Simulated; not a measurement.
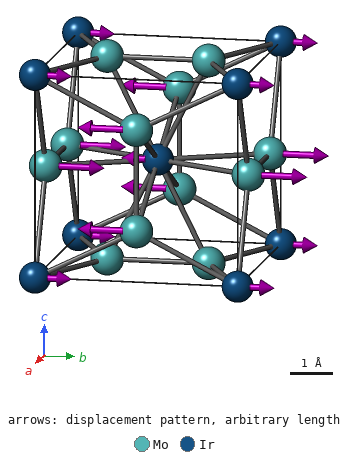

One vibrational mode of a crystal of Mo₃Ir at the zone centre. Displacements are drawn as purple arrows; their common scale and sign are arbitrary. A ball-and-stick model of the cell of the calculation, seen slightly off an axis.

Computed with an electronic-structure code, DFT PBE, scalar-relativistic, plane waves, PAW. Set-up: plane-wave cutoff 420 eV; k-point mesh 8 × 8 × 8; occupations fermi dirac; smearing width 0.15 eV; no spin polarisation.

The frequencies depend somewhat on the k-mesh and the smearing.

Give the symmetry, activity and frequency of this mode.

This is the T₂u mode (triply degenerate; one member of the set is drawn) at 191 cm⁻¹, optical level 6 of 8, counted from below, silent by symmetry (neither infrared- nor Raman-active). All motion is along b; atoms of one kind move against one another, with no net shift of any sublattice; the kinetic energy is shared as Mo 78 %, Ir 22 %.

The PBE phonon run behind this took 12 min of wall time on one thread of Intel Xeon Platinum 8488C (Sapphire Rapids), with a peak memory of 1.5 GiB. The host was shared, so the time is rough. The program was a development build.
